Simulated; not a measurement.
A series of calculations on ScS

**1. Relaxation**

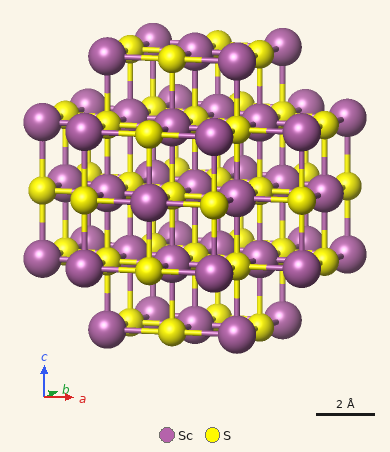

This is the input geometry for a relaxation of solid ScS (set up in Fm-3m). The picture is a ball-and-stick view of the conventional cell (4 times the calculation's cell), seen slightly off an axis. Lengths and directions refer to the drawn axes.

Case: relaxed at 50 GPa.

Method: DFT PBEsol, scalar-relativistic, plane waves, PAW.

Input file:
```yaml
crystal:
  lattice:
    - [0.0, 2.374564242, 2.374564242]
    - [2.374564242, 0.0, 2.374564242]
    - [2.374564242, 2.374564242, 0.0]
  atoms:
    - { symbol: Sc, position: [0.5, 0.5, 0.5] }
    - { symbol: S, position: [0.0, 0.0, 0.0] }
basis:
  ecutwfc: 420
kpoints:
  mp_grid: { grid: [16, 16, 16] }
hamiltonian:
  xc: pbesol
scf:
  occupations: { method: gaussian, width: 0.1 }
output:
  forces: true
  stress: true
  eigenvalues: true
relax:
  adjacent_minimum: "off"
  f_tol: 0.008
  max_steps: 50
  cell: { stress_tol: 0.08, p_target: 50.0 }
```

Run as
```bash
dft run input.yaml --threads 1 --pin off --max-ram 1331MiB --backend cpu --events-out ev --progress --plain --runs-dir out
```

### Predict the outcome.

The energy rises by 81.0 meV per atom in 2 accepted moves (3 points after the start). With the target pressure of 50 GPa, the enthalpy E + pV changes by −5.2 meV per atom. All forces vanish by symmetry, so only the cell relaxes. The pressure goes from 44.08 to 49.98 GPa. At 1 point the geometry stayed and the basis and grid were re-selected for the new cell (energy shift of less than 0.05 meV per atom at most each time). No atom moves by more than 0.005 Å relative to the cell. The volume changes by −2.1 %, with a = b = c 4.749 → 4.716 Å (−0.7 %). Among the contacts that change: Sc1–Sc1 3.358 → 3.335 Å, Sc1–S2 2.375 → 2.358 Å. The space group stays Fm-3m (No. 225). The run took about 19 core-seconds on a shared host.

**2. Relaxation**

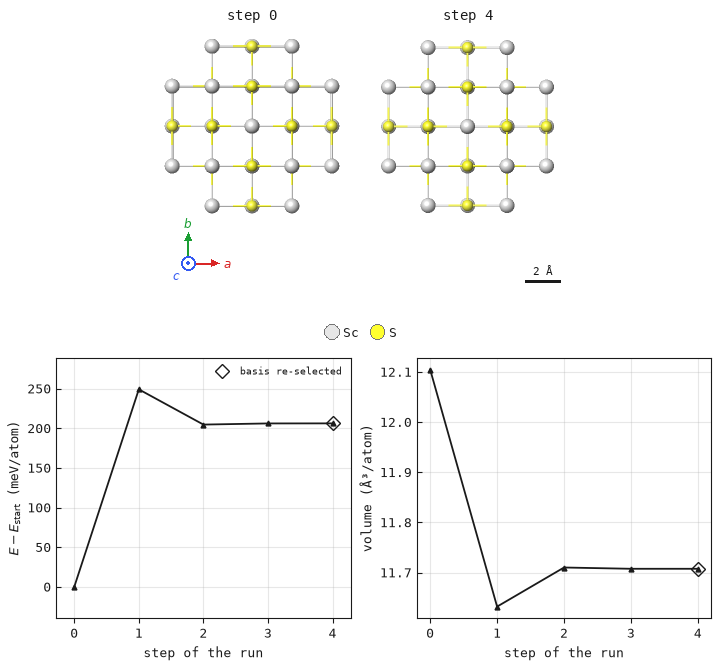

First and last geometry of a relaxation of a crystal of ScS (set up in Fm-3m), with the history of the run. The picture is a ball-and-stick view of the conventional cell (4 times the calculation's cell), seen along the c axis. Lengths and directions refer to the drawn axes.

Case: relaxed at 90 GPa.

All numbers below come from an electronic-structure code, DFT PBEsol, scalar-relativistic, plane waves, PAW. (plane-wave cutoff 420 eV; k-point mesh 16 × 16 × 16; occupations gaussian; smearing width 0.1 eV; target pressure 90 GPa; no spin polarisation; cell and atoms relaxed; force threshold 0.008 eV/Å; at most 50 steps)

Q: Read the history and describe the run.

A: It converged. The atoms keep their places relative to the cell (all moves are under 0.005 Å). The volume changes by −3.3 %, with a = b = c 4.592 → 4.541 Å (−1.1 %). Some distances before and after: Sc–Sc 3.247 → 3.211 Å, S–Sc 2.296 → 2.271 Å. The space group stays Fm-3m (No. 225). After 3 accepted moves (4 points after the start) the energy has risen by 206 meV per atom. With the target pressure of 90 GPa, the enthalpy E + pV changes by −16.8 meV per atom. All forces vanish by symmetry, so only the cell relaxes. Pressure: 76.72 GPa at the start and 90.00 GPa at the end. The SCF was repeated once at an unchanged geometry on a basis and grid sized afresh for the cell, which shifted the energy by 0.1 meV per atom at most.

**3. Series**

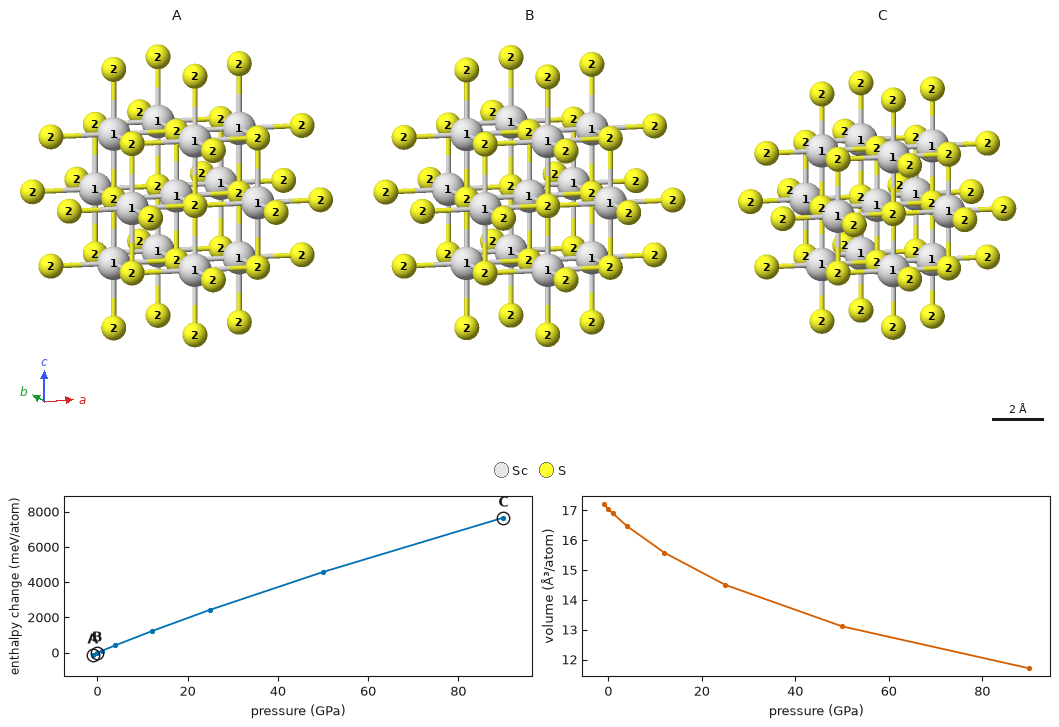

Members of a series of calculations on a crystal of ScS (set up in Fm-3m), marked on the first curve. A ball-and-stick model of the conventional cell (4 times the calculation's cell), seen slightly off an axis. Lengths and directions refer to the drawn axes.

All numbers below come from an electronic-structure code, DFT PBEsol, scalar-relativistic, plane waves, PAW. Settings: plane-wave cutoff 420 eV; occupations gaussian; smearing width 0.1 eV; no spin polarisation. The k-mesh is chosen for each cell (14×14×14, 16×16×16).

> Describe the series.

The structure is relaxed at several pressures. A (pressure −1.0 GPa): enthalpy change −107 meV/atom, volume 17.21 Å³ per atom. B (pressure 0.0 GPa): enthalpy change 0.0 meV/atom, volume 17.05 Å³ per atom. C (pressure 90.0 GPa): enthalpy change 7664 meV/atom, volume 11.71 Å³ per atom. The rest compares A with C. Cell: a = b = c 5.164 → 4.541 Å (−12.1 %). Volume −32.0 %. Near-neighbour distances before and after: S–Sc 2.582 → 2.271 Å.
